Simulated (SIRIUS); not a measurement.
**A series of single points on Pd**

System: Pd (1 atom in the cell).
Method: Kohn-Sham DFT of a periodic cell, PBEsol, dojo-sr-pbesol-0.4.1-standard, no spin polarisation (SIRIUS 7.10.0).

The 7 runs differ only in the geometry, by an even scaling of the cell at fixed fractional positions. The structure derives from an entry of the Crystallography Open Database.

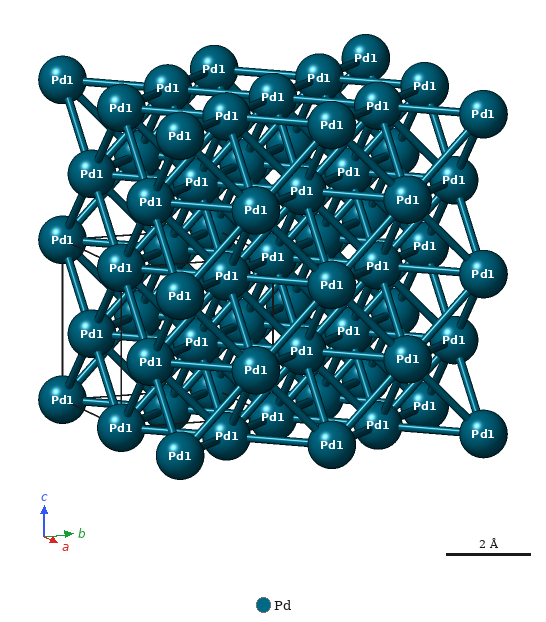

Figure 1. The structure of run 4 (ball-and-stick view of the cell 4 times as large as that of the calculation, set on its symmetry axes, repeated 2 × 2 × 2, seen slightly off an axis; atoms are numbered from 1 in the order of the input).

**Input of run 4**
```
{
  "control": {
    "processing_unit": "cpu",
    "verbosity": 2,
    "num_bands_to_print": 16,
    "print_forces": true,
    "print_stress": true
  },
  "parameters": {
    "electronic_structure_method": "pseudopotential",
    "xc_functionals": ["XC_GGA_X_PBE_SOL", "XC_GGA_C_PBE_SOL"],
    "gk_cutoff": 9.1,
    "pw_cutoff": 18.2,
    "ngridk": [12, 12, 12],
    "shiftk": [0, 0, 0],
    "smearing": "fermi_dirac",
    "smearing_width": 0.0018374661,
    "num_bands": 16,
    "num_mag_dims": 0,
    "num_dft_iter": 100,
    "energy_tol": 1e-08,
    "density_tol": 1e-06
  },
  "iterative_solver": {
    "type": "davidson",
    "min_tolerance": 1e-09,
    "tolerance_scale": [0.1, 0.25]
  },
  "mixer": {
    "type": "anderson",
    "beta": 0.7,
    "max_history": 8
  },
  "settings": {
    "tol_ne": 1e-10,
    "pseudo_grid_cutoff": 6.5
  },
  "unit_cell": {
    "lattice_vectors": [
      [0.0, 3.678351901584, 3.678351901584],
      [3.678351901584, 0.0, 3.678351901584],
      [3.678351901584, 3.678351901584, 0.0]
    ],
    "atom_coordinate_units": "lattice",
    "atom_types": ["Pd"],
    "atom_files": {
      "Pd": "Pd.json"
    },
    "atoms": {
      "Pd": [
        [0.0, 0.0, 0.0]
      ]
    }
  }
}
```

Command:
```bash
upf_to_json Pd.upf
OMP_NUM_THREADS=1 sirius.scf --input=sirius.json --output=out.json --task=0
```

Run 6 differs from it as follows:
```diff
-      [0.0, 3.678351901584, 3.678351901584],
-      [3.678351901584, 0.0, 3.678351901584],
-      [3.678351901584, 3.678351901584, 0.0]
+      [0.0, 3.726756819582, 3.726756819582],
+      [3.726756819582, 0.0, 3.726756819582],
+      [3.726756819582, 3.726756819582, 0.0]
```

**Results, with one run withheld**

| run | volume per atom (Å³) | free energy per atom, from the lowest run given (meV) | pressure (GPa) |
| --- | --- | --- | --- |
| 1 | 13.865 | 21.51 | 11.01 |
| 2 | 14.160 | 6.19 | 5.72 |
| 3 | 14.455 | 0.00 | 1.08 |
| 4 | 14.750 | 1.81 | −2.98 |
| 5 | 15.045 | 10.60 | −6.52 |
| 6 | 15.340 | ? | ? |
| 7 | 15.635 | 45.69 | −12.31 |

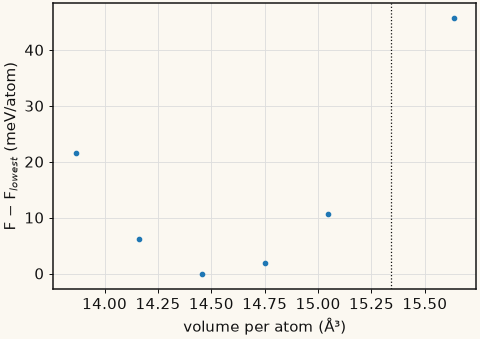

Figure 2. Free energy per atom of the runs given; the dotted line marks run 6.

Estimate the energy of run 6 from the others.

A cubic polynomial in V^(−2/3) (the Birch–Murnaghan form), fitted to the 6 runs given, misses them by under 0.01 meV per atom. With x = V^(−2/3) − 0.16715 Å⁻², it reads F = 0.20632 − 1166.5 x + 7.3752e+05 x² + 3.6236e+06 x³ (meV per atom). At run 6 it gives 25.49 meV per atom, and the run itself gives 25.48. The slope of the fit gives a pressure −dF/dV of −9.60 GPa there, and the run prints −9.61 GPa. The fit has its minimum at 14.531 Å³ per atom, where V d²F/dV² gives 206 GPa: the bulk modulus at this level, since symmetry fixes the shape and the positions.

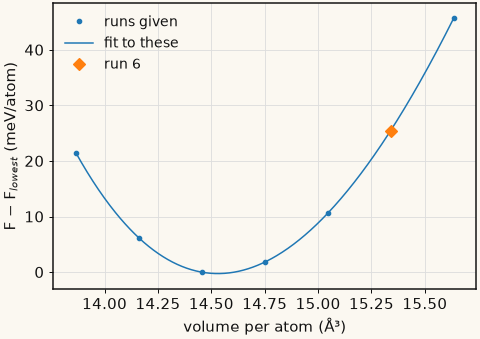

Figure 3. The fit and the withheld run.

**Some lines of the output (run 6)**
```
[...]
[find] Efermi                         :       0.68286290
[find] Total energy                   :    -134.86086662 (Ha),    -269.72173324 (Ry)
[find] Free energy (E-TS)             :    -134.86162577 (Ha),    -269.72325153 (Ry)
[find] Efermi                         :       0.68333972
[find] Total energy                   :    -134.86086670 (Ha),    -269.72173340 (Ry)
[find] Free energy (E-TS)             :    -134.86162580 (Ha),    -269.72325160 (Ry)
[find] Efermi                         :       0.68340938
[find] Total energy                   :    -134.86086672 (Ha),    -269.72173344 (Ry)
[find] Efermi                         :       0.68345209
[find] Total energy                   :    -134.86086674 (Ha),    -269.72173349 (Ry)
[find] Free energy (E-TS)             :    -134.86162581 (Ha),    -269.72325162 (Ry)
[find] Efermi                         :       0.68348115
[find] Efermi                         :       0.68348039
[find] Efermi                         :       0.68348093
```

Time and hardware: 7 timed runs behind this (PBEsol single point) needed 17 to 26 s of wall time each (median 25 s), on one thread of Arm Neoverse V2. The hosts were shared with other jobs.
